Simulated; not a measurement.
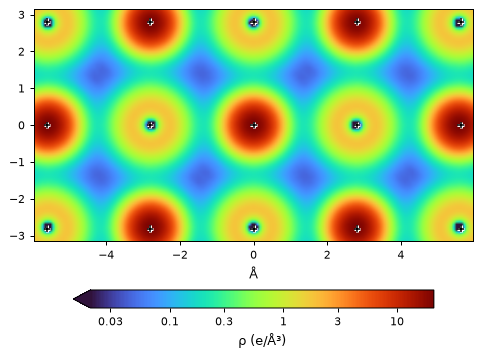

The valence charge density (pseudo) on a plane through atoms (crosses mark nuclei in the plane).

Level of theory: DFT, PBE, PAW with the program's default frozen-core files, scalar-relativistic.

Candidates:
A. MgSe, a = 4.22 Å, b = 4.22 Å, c = 6.82 Å, α = 90.00°, β = 90.00°, γ = 120.00°. Space group P6₃mc; a structure from a database of computed crystals, not necessarily the ambient phase.
B. AgCl, a = 5.62 Å, b = 5.62 Å, c = 5.62 Å, α = 90.00°, β = 90.00°, γ = 90.00°. Space group Fm-3m.

Question: Which system is this?

Answer: Candidate B: AgCl on the (010) plane of the conventional cell, which holds Ag and Cl. Ag–Cl (2.81 Å): the density is about 0.21 e/Å³ at the midpoint.

Of two timed runs behind this (inputs of 2 to 4 atoms), the shorter took 2.5 s of wall time and the longer 54 s, on one thread of Arm Neoverse V1 or Arm Neoverse V2. The hosts were shared, and the program was a development build.
